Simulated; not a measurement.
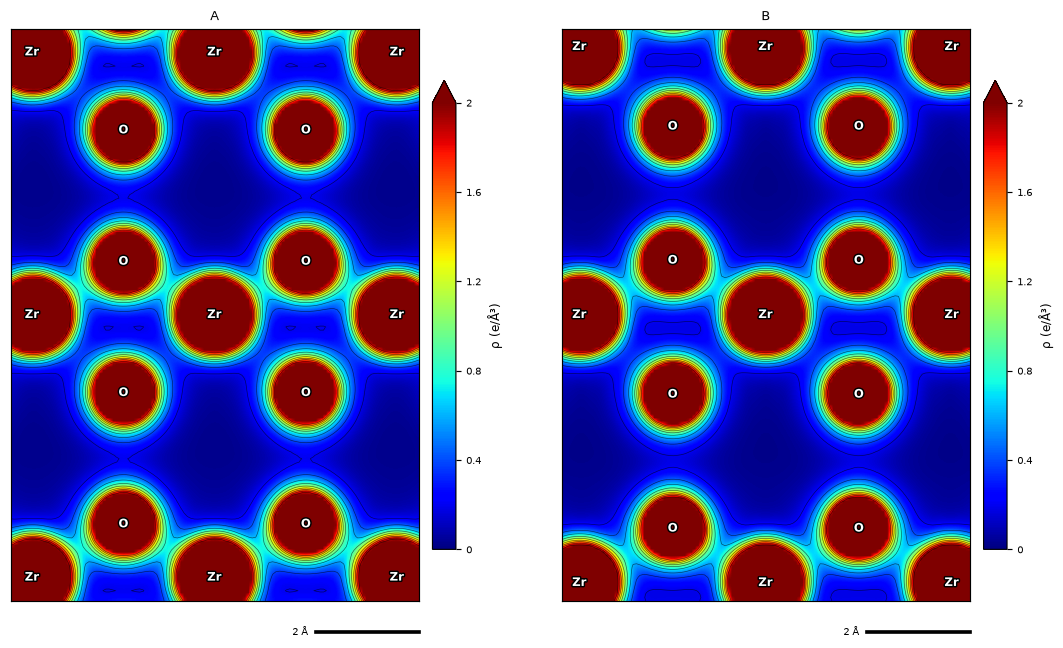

ZrO$_{2}$. The valence electron density of two cells that differ in size, on the (100) plane of each (indices in the axes of the calculation cell), at one length scale and on one colour scale; one has 10.7 and the other 11.4 Å³ an atom.

Theory: Kohn-Sham DFT of a periodic cell, RPBE with D4, built-in PAW.

Core electrons are frozen (PAW), and the valence fields are smoothed inside the atomic spheres.

**Which is the denser cell? Describe the effect of the change.**

Panel A is the smaller cell, by 6 % in volume. From the larger cell to the smaller, the shortest Zr–O contact goes from 2.10 to 2.05 Å, and the density at its midpoint from 0.69 to 0.76 e/Å³; the pressure goes from −2.7 to 12 GPa; the Kohn–Sham gap goes from 4.0 eV to 4.2 eV.

Timing: of two timed runs behind this (RPBE+D4 single point; inputs of 6 atoms), the shorter needed 2.4 s of wall time and the longer 2.7 s, on 2 threads of AMD EPYC 7R43 (Zen 3). The hosts were shared with other jobs. The program was a development build.
